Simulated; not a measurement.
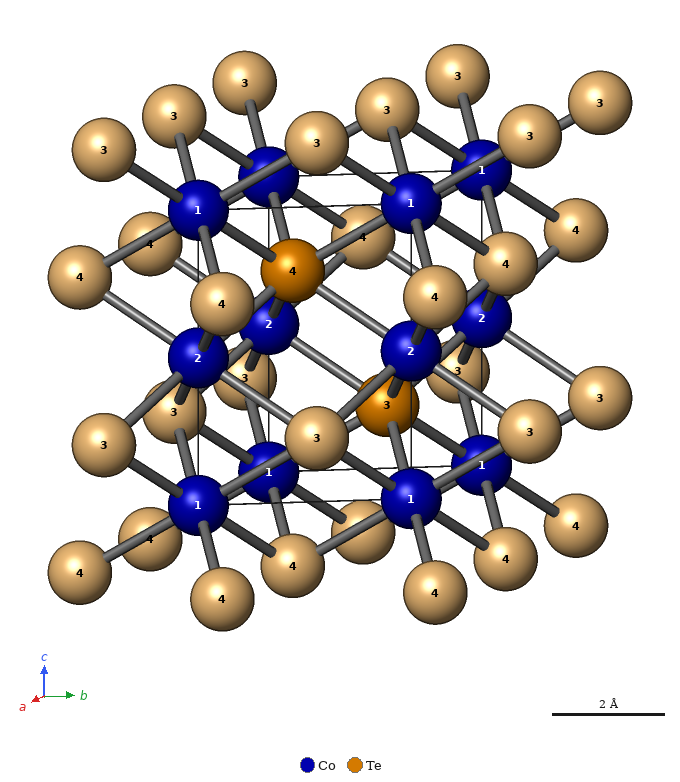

*The input geometry (ball-and-stick view of the cell of the calculation, seen slightly off an axis; neighbours outside the cell are drawn fainter; atoms are numbered from 1 in the order of the input). An atom can appear more than once, as a periodic image.*

## Single-point calculation of CoTe (part 1 of 4)

The run: single-point calculation of CoTe (4 atoms in the cell). Method and program: DFT, LDA+U, PAW with the program's default frozen-core files, scalar-relativistic, Ueff = 1.5 eV on Co d, spin-polarised.

The structure derives from an entry of the Crystallography Open Database. It belongs to a series of runs on one base structure; here: second moment reversed; U = 1.5 eV on Co d, PAW files. Figures and captions count atoms from 1; the log counts them from 0 in places.

The program's output
```
Co: projections on atomic orbitals take those of the free atom [Ne] 3s2 3p6 3d7 4s2, of charge +0.00 (hamiltonian.pseudopotentials.projection_atoms); the dataset's partial waves leave at most 1.4e-6 of an orbital's norm unspanned inside its sphere
Te: projections on atomic orbitals take those of the free atom [Kr] 4d10 5s2 5p4, of charge +0.00 (hamiltonian.pseudopotentials.projection_atoms); the dataset's partial waves leave at most 7.8e-6 of an orbital's norm unspanned inside its sphere
Engine: dft, aarch64-unknown-linux-gnu
Pseudopotentials: kind: paw
Pseudopotential: Co, paw, valence charge 17, recommended cutoff 420 eV (normal), Co.paw
Pseudopotential: Te, paw, valence charge 16, recommended cutoff 420 eV (normal), Te.paw
Functional definition: SPW92
  exchange = slater_x
  correlation = pw_c
Crystal: 4 atoms, lattice volume = 70.097 Å³
Basis set: ecut = 420 eV, 1397 PW (Γ)
Bands: 42, of which v1, the nominal top of the filled ones, is band 33 counted from 1 (32 counted from 0)
Symmetry: 12 space group operations
Space group: P-3m1 (ITA 164), of the structure as read, at distance tolerance 4.1e-5 Å
Magnetic group: BNS 194.269 (UNI 1499), of the structure as read, at distance tolerance 4.1e-5 Å
k-points: 62 of 486
Non-local potential: Co, projectors of the file, l = 0: 3, l = 1: 2, l = 2: 3, l = 3: 1
Non-local potential: Te, projectors of the file, l = 0: 2, l = 1: 2, l = 2: 2, l = 3: 2
PAW form: soft (Blöchl's): semilocal exchange-correlation on the pseudo side does not see the compensation charge
PAW frozen core: Co, regenerated for the run's functional, and the local potential with it (the file was generated under x = pbe(κ = 0.804, μ = 0.2195149727645171), c = pbe(β = 0.06672455060314922))
PAW frozen core: Te, regenerated for the run's functional, and the local potential with it (the file was generated under x = pbe(κ = 0.804, μ = 0.2195149727645171), c = pbe(β = 0.06672455060314922))
PAW one-centre angular grid: Co, 590 points (default); XC on 64 Gauss nodes
PAW one-centre angular grid: Te, 590 points (default); XC on 64 Gauss nodes
Initial density: superposition of atomic densities (chi_scale 0.1, normalization cell)
Starting moments: Σ|m| = 4 μB on 2 of 4 sites
Starting magnetic order: altermagnet, g-wave, bulk spin-momentum locking; spin-degenerate planes through Γ normal to [0 0 1], [1 -1 0], [1 2 0], [2 1 0] of the run's lattice
Initial wavefunctions: pseudopotential atomic-orbital guess
Functional: x = slater, c = lda
SCF iter   1: F=—  HF=-23781.223578 eV  |F-HF|=—  |Δ(HF+E_count)|=         —  Δρ=1.39e-1 (↑1.39e-1 ↓1.39e-1)  dr2=3.23e1  dr2_m=5.25e0  M=0.000 μB ∫|m|=1.429 μB  β_m=0.30  ethr=3.10e-3  ⟨swp⟩=5.8  Hψ=19168  notcnv=0  defer=41
preconditioner: auto → Kerker (q_TF=auto, 2.701 Å⁻¹)  [metal: Δε(μ)=0.032 eV  Ē_g=9.477 eV  σ=0.080 eV  W_gap=0.10  n_scr=22 (ndim 8)  ℏωp=24.3 eV  f_vac=0.000  D(μ)=2.20/eV (n_scr^D=22)]
spin=Collinear: Kerker preconditioning applied to the charge; magnetization (m = ρ↑ − ρ↓) channel mixes plain (no charge-response kernel on spin).
SCF iter   2: F=—  HF=-23778.846851 eV  |F-HF|=—  |Δ(HF+E_count)|=    2.38e0  Δρ=5.53e-2 (↑5.53e-2 ↓5.53e-2)  dr2=2.21e0  dr2_m=7.49e-1  M=0.000 μB ∫|m|=2.245 μB  β_m=0.30  ethr=3.10e-3  ⟨swp⟩=3.1  Hψ=11922  notcnv=0  defer=270
SCF iter   3: F=—  HF=-23778.495941 eV  |F-HF|=—  |Δ(HF+E_count)|=   3.51e-1  Δρ=4.10e-2 (↑4.09e-2 ↓4.10e-2)  dr2=1.77e0  dr2_m=8.60e-1  M=-0.000 μB ∫|m|=1.913 μB  β_m=0.30  ethr=3.10e-3  ⟨swp⟩=2.2  Hψ=8392  notcnv=0  defer=214
SCF iter   4: F=—  HF=-23778.204356 eV  |F-HF|=—  |Δ(HF+E_count)|=   2.92e-1  Δρ=2.28e-2 (↑2.28e-2 ↓2.28e-2)  dr2=9.34e-1  dr2_m=1.13e-1  M=0.000 μB ∫|m|=2.242 μB  β_m=1.00  ethr=2.69e-3  ⟨swp⟩=3.0  Hψ=8318  notcnv=0  defer=214
SCF iter   5: F=—  HF=-23778.186281 eV  |F-HF|=—  |Δ(HF+E_count)|=   1.81e-2  Δρ=1.09e-2 (↑1.08e-2 ↓1.09e-2)  dr2=1.11e-1  dr2_m=4.52e-2  M=-0.000 μB ∫|m|=2.061 μB  β_m=0.30  ethr=1.42e-3  ⟨swp⟩=2.1  Hψ=6962  notcnv=0  defer=202
SCF iter   6: F=—  HF=-23778.183824 eV  |F-HF|=—  |Δ(HF+E_count)|=   2.46e-3  Δρ=1.16e-2 (↑1.16e-2 ↓9.96e-3)  dr2=1.32e-2  dr2_m=6.65e-2  M=0.005 μB ∫|m|=1.953 μB  β_m=0.30  ethr=1.69e-4  ⟨swp⟩=2.0  Hψ=10012  notcnv=0  defer=202
Mixer restart at iter 6: flushing history
spin-set hold released at iteration 6 (site moments contracting): the magnetisation degrees of freedom join the quasi-Newton model from the next iteration; the mixer history was flushed
SCF iter   7: F=—  HF=-23778.212172 eV  |F-HF|=—  |Δ(HF+E_count)|=   2.83e-2  Δρ=1.26e-2 (↑9.67e-3 ↓1.26e-2)  dr2=1.93e-2  dr2_m=7.18e-2  M=-0.006 μB ∫|m|=1.873 μB  β_m=0.65  ethr=1.99e-5  ⟨swp⟩=2.6  Hψ=8488  notcnv=0  defer=202
SCF iter   8: F=—  HF=-23778.273862 eV  |F-HF|=—  |Δ(HF+E_count)|=   6.17e-2  Δρ=2.26e-2 (↑2.26e-2 ↓4.72e-3)  dr2=4.05e-1  dr2_m=6.17e-2  M=0.047 μB ∫|m|=1.697 μB  β_m=0.31  ethr=1.99e-5  ⟨swp⟩=2.1  Hψ=10200  notcnv=0  defer=202  recentre
SCF iter   9: F=—  HF=-23778.259081 eV  |F-HF|=—  |Δ(HF+E_count)|=   1.48e-2  Δρ=9.91e-3 (↑5.05e-3 ↓9.91e-3)  dr2=2.12e-2  dr2_m=3.39e-2  M=-0.013 μB ∫|m|=1.672 μB  β_m=0.67  ethr=1.99e-5  ⟨swp⟩=2.0  Hψ=10680  notcnv=0  defer=208
SCF iter  10: F=—  HF=-23778.296956 eV  |F-HF|=—  |Δ(HF+E_count)|=   3.79e-2  Δρ=1.07e-2 (↑1.07e-2 ↓7.75e-3)  dr2=1.21e-1  dr2_m=1.72e-2  M=-0.001 μB ∫|m|=1.304 μB  β_m=0.55  ethr=1.99e-5  ⟨swp⟩=2.1  Hψ=10421  notcnv=0  defer=210
SCF iter  11: F=—  HF=-23778.288863 eV  |F-HF|=—  |Δ(HF+E_count)|=   8.09e-3  Δρ=4.50e-3 (↑4.45e-3 ↓4.50e-3)  dr2=3.27e-2  dr2_m=1.93e-3  M=-0.008 μB ∫|m|=1.224 μB  β_m=0.78  ethr=1.99e-5  ⟨swp⟩=2.0  Hψ=10775  notcnv=0  defer=206
SCF iter  12: F=—  HF=-23778.290561 eV  |F-HF|=—  |Δ(HF+E_count)|=   1.70e-3  Δρ=1.76e-3 (↑1.36e-3 ↓1.76e-3)  dr2=2.70e-4  dr2_m=1.52e-3  M=-0.011 μB ∫|m|=1.038 μB  β_m=0.89  ethr=1.99e-5  ⟨swp⟩=2.0  Hψ=6306  notcnv=0  defer=206
SCF iter  13: F=—  HF=-23778.293164 eV  |F-HF|=—  |Δ(HF+E_count)|=   2.60e-3  Δρ=2.09e-3 (↑2.09e-3 ↓1.96e-3)  dr2=5.29e-3  dr2_m=9.25e-4  M=-0.010 μB ∫|m|=0.914 μB  β_m=0.89  ethr=4.09e-7  ⟨swp⟩=2.6  Hψ=9625  notcnv=0  defer=206
SCF iter  14: F=—  HF=-23778.294197 eV  |F-HF|=—  |Δ(HF+E_count)|=   1.03e-3  Δρ=9.20e-4 (↑9.20e-4 ↓5.49e-4)  dr2=1.07e-4  dr2_m=3.38e-4  M=-0.009 μB ∫|m|=0.782 μB  β_m=0.94  ethr=4.09e-7  ⟨swp⟩=2.8  Hψ=9736  notcnv=0  defer=206
SCF iter  15: F=—  HF=-23778.295027 eV  |F-HF|=—  |Δ(HF+E_count)|=   8.30e-4  Δρ=5.02e-4 (↑4.54e-4 ↓5.02e-4)  dr2=2.21e-4  dr2_m=9.24e-5  M=-0.009 μB ∫|m|=0.653 μB  β_m=0.97  ethr=1.63e-7  ⟨swp⟩=2.9  Hψ=9795  notcnv=0  defer=206
SCF iter  16: F=—  HF=-23778.295525 eV  |F-HF|=—  |Δ(HF+E_count)|=   4.98e-4  Δρ=2.25e-4 (↑2.15e-4 ↓2.25e-4)  dr2=8.49e-5  dr2_m=1.39e-5  M=-0.009 μB ∫|m|=0.491 μB  β_m=0.98  ethr=1.63e-7  ⟨swp⟩=3.0  Hψ=10012  notcnv=0  defer=206
SCF iter  17: F=—  HF=-23778.295677 eV  |F-HF|=—  |Δ(HF+E_count)|=   1.52e-4  Δρ=1.35e-4 (↑6.56e-5 ↓1.35e-4)  dr2=1.52e-5  dr2_m=4.00e-6  M=-0.007 μB ∫|m|=0.366 μB  β_m=0.99  ethr=1.29e-7  ⟨swp⟩=2.9  Hψ=9653  notcnv=0  defer=206
SCF iter  18: F=—  HF=-23778.295720 eV  |F-HF|=—  |Δ(HF+E_count)|=   4.28e-5  Δρ=1.48e-4 (↑1.48e-4 ↓1.21e-4)  dr2=3.94e-5  dr2_m=1.34e-6  M=-0.006 μB ∫|m|=0.287 μB  β_m=0.91  ethr=2.30e-8  ⟨swp⟩=3.0  Hψ=10507  notcnv=0  defer=208
SCF iter  19: F=—  HF=-23778.295733 eV  |F-HF|=—  |Δ(HF+E_count)|=   1.29e-5  Δρ=1.71e-4 (↑1.27e-4 ↓1.71e-4)  dr2=5.18e-5  dr2_m=9.18e-7  M=-0.006 μB ∫|m|=0.230 μB  β_m=0.86  ethr=2.30e-8  ⟨swp⟩=2.9  Hψ=9751  notcnv=0  defer=208
SCF iter  20: F=—  HF=-23778.295737 eV  |F-HF|=—  |Δ(HF+E_count)|=   4.50e-6  Δρ=8.88e-5 (↑6.41e-5 ↓8.88e-5)  dr2=1.27e-5  dr2_m=3.48e-7  M=-0.005 μB ∫|m|=0.176 μB  β_m=0.81  ethr=2.30e-8  ⟨swp⟩=2.9  Hψ=9672  notcnv=0  defer=208
SCF iter  21: F=—  HF=-23778.295738 eV  |F-HF|=—  |Δ(HF+E_count)|=   1.19e-6  Δρ=5.20e-5 (↑5.20e-5 ↓5.05e-5)  dr2=6.14e-6  dr2_m=1.04e-7  M=-0.003 μB ∫|m|=0.115 μB  β_m=0.90  ethr=1.92e-8  ⟨swp⟩=3.0  Hψ=10141  notcnv=0  defer=208
SCF iter  22: F=—  HF=-23778.295738 eV  |F-HF|=—  |Δ(HF+E_count)|=   1.00e-7  Δρ=4.43e-5 (↑3.62e-5 ↓4.43e-5)  dr2=3.64e-6  dr2_m=6.17e-8  M=-0.003 μB ∫|m|=0.094 μB  β_m=0.82  ethr=9.31e-9  ⟨swp⟩=2.3  Hψ=9134  notcnv=0  defer=208
SCF iter  23: F=—  HF=-23778.295738 eV  |F-HF|=—  |Δ(HF+E_count)|=   3.66e-7  Δρ=1.13e-5 (↑9.73e-6 ↓1.13e-5)  dr2=1.61e-7  dr2_m=3.40e-8  M=-0.002 μB ∫|m|=0.069 μB  β_m=0.91  ethr=5.52e-9  ⟨swp⟩=2.9  Hψ=9602  notcnv=0  defer=208
SCF iter  24: F=—  HF=-23778.295738 eV  |F-HF|=—  |Δ(HF+E_count)|=   8.05e-8  Δρ=1.85e-5 (↑1.85e-5 ↓1.75e-5)  dr2=7.00e-7  dr2_m=2.21e-8  M=-0.002 μB ∫|m|=0.057 μB  β_m=0.91  ethr=1.52e-10  ⟨swp⟩=11.8  Hψ=27514  notcnv=0
SCF iter  25: F=—  HF=-23778.295738 eV  |F-HF|=—  |Δ(HF+E_count)|=   1.01e-7  Δρ=1.55e-5 (↑1.49e-5 ↓1.55e-5)  dr2=5.34e-7  dr2_m=1.14e-8  M=-0.001 μB ∫|m|=0.044 μB  β_m=0.95  ethr=2.45e-10  ⟨swp⟩=3.2  Hψ=10865  notcnv=0
iter 26 did not close the SCF: its close was put off for a magnetic moment that had not settled (scf_convergence_deferred on its scf_iter line)
SCF iter  26: F=-23778.295737 eV  HF=-23778.295737 eV  |F-HF|=2.56e-8  |Δ(HF+E_count)|=   9.14e-8  Δρ=5.33e-6 (↑5.33e-6 ↓2.22e-6)  dr2=1.67e-8  dr2_m=4.82e-9  M=-0.001 μB ∫|m|=0.034 μB  β_m=0.83  ethr=1.52e-10  ⟨swp⟩=4.9  Hψ=23158  notcnv=0
iter 27 did not close the SCF: its close was put off for a magnetic moment that had not settled (scf_convergence_deferred on its scf_iter line)
SCF iter  27: F=-23778.295737 eV  HF=-23778.295737 eV  |F-HF|=3.55e-9  |Δ(HF+E_count)|=   4.18e-8  Δρ=2.81e-6 (↑1.38e-6 ↓2.81e-6)  dr2=5.03e-9  dr2_m=2.28e-9  M=-0.001 μB ∫|m|=0.027 μB  β_m=0.91  ethr=2.53e-11  ⟨swp⟩=3.0  Hψ=21575  notcnv=0
iter 28 did not close the SCF: its close was put off for a magnetic moment that had not settled (scf_convergence_deferred on its scf_iter line)
SCF iter  28: F=-23778.295737 eV  HF=-23778.295737 eV  |F-HF|=7.28e-8  |Δ(HF+E_count)|=   1.12e-8  Δρ=6.60e-6 (↑5.20e-6 ↓6.60e-6)  dr2=7.59e-8  dr2_m=2.37e-9  M=-0.001 μB ∫|m|=0.029 μB  β_m=0.96  ethr=7.62e-12  ⟨swp⟩=1.8  Hψ=16752  notcnv=0  recentre
iter 29 did not close the SCF: its close was put off for a magnetic moment that had not settled (scf_convergence_deferred on its scf_iter line)
SCF iter  29: F=-23778.295737 eV  HF=-23778.295737 eV  |F-HF|=1.09e-11  |Δ(HF+E_count)|=   9.01e-9  Δρ=2.48e-6 (↑1.82e-6 ↓2.48e-6)  dr2=4.69e-10  dr2_m=2.90e-9  M=-0.001 μB ∫|m|=0.031 μB  β_m=0.98  ethr=7.62e-12  ⟨swp⟩=2.5  Hψ=18113  notcnv=0
iter 30 did not close the SCF: its close was put off for a magnetic moment that had not settled (scf_convergence_deferred on its scf_iter line)
SCF iter  30: F=-23778.295737 eV  HF=-23778.295737 eV  |F-HF|=9.57e-10  |Δ(HF+E_count)|=   1.07e-8  Δρ=2.41e-6 (↑2.41e-6 ↓1.01e-6)  dr2=1.09e-9  dr2_m=1.82e-9  M=-0.000 μB ∫|m|=0.029 μB  β_m=0.99  ethr=1.00e-12  ⟨swp⟩=1.0  Hψ=17620  notcnv=0
iter 31 did not close the SCF: its close was put off for a magnetic moment that had not settled (scf_convergence_deferred on its scf_iter line)
SCF iter  31: F=-23778.295737 eV  HF=-23778.295737 eV  |F-HF|=8.73e-9  |Δ(HF+E_count)|=   1.57e-9  Δρ=2.90e-6 (↑2.90e-6 ↓2.04e-6)  dr2=9.41e-9  dr2_m=1.57e-9  M=-0.000 μB ∫|m|=0.029 μB  β_m=0.77  ethr=1.00e-12  ⟨swp⟩=1.0  Hψ=14697  notcnv=0  recentre
iter 32 did not close the SCF: its close was put off for a magnetic moment that had not settled (scf_convergence_deferred on its scf_iter line)
SCF iter  32: F=-23778.295737 eV  HF=-23778.295737 eV  |F-HF|=1.07e-8  |Δ(HF+E_count)|=   1.35e-8  Δρ=2.83e-6 (↑1.95e-6 ↓2.83e-6)  dr2=1.16e-8  dr2_m=8.39e-10  M=-0.000 μB ∫|m|=0.031 μB  β_m=0.40  ethr=1.00e-12  ⟨swp⟩=1.0  Hψ=17351  notcnv=0
iter 33 did not close the SCF: its close was put off for a magnetic moment that had not settled (scf_convergence_deferred on its scf_iter line)
SCF iter  33: F=-23778.295737 eV  HF=-23778.295737 eV  |F-HF|=7.92e-9  |Δ(HF+E_count)|=   1.19e-8  Δρ=2.57e-6 (↑1.25e-6 ↓2.57e-6)  dr2=8.40e-9  dr2_m=4.65e-10  M=-0.000 μB ∫|m|=0.032 μB  β_m=0.77  ethr=1.00e-12  ⟨swp⟩=1.4  Hψ=17667  notcnv=0
iter 34 did not close the SCF: its close was put off for a magnetic moment that had not settled (scf_convergence_deferred on its scf_iter line)
SCF iter  34: F=-23778.295737 eV  HF=-23778.295737 eV  |F-HF|=2.15e-9  |Δ(HF+E_count)|=   1.32e-8  Δρ=1.74e-6 (↑2.87e-7 ↓1.74e-6)  dr2=2.41e-9  dr2_m=3.61e-10  M=-0.000 μB ∫|m|=0.030 μB  β_m=0.38  ethr=1.00e-12  ⟨swp⟩=1.0  Hψ=17550  notcnv=0
```

Timing: the run behind this (4 atoms in its input) took 7.9 min of wall time on 2 threads of Arm Neoverse V2, with a peak memory of 1.4 GiB. Command: `dft run input.yaml --threads 2 --pin off --max-ram 6144MiB --backend cpu --events-out ev --progress --plain --runs-dir out`. The host was shared, and the program was a development build.
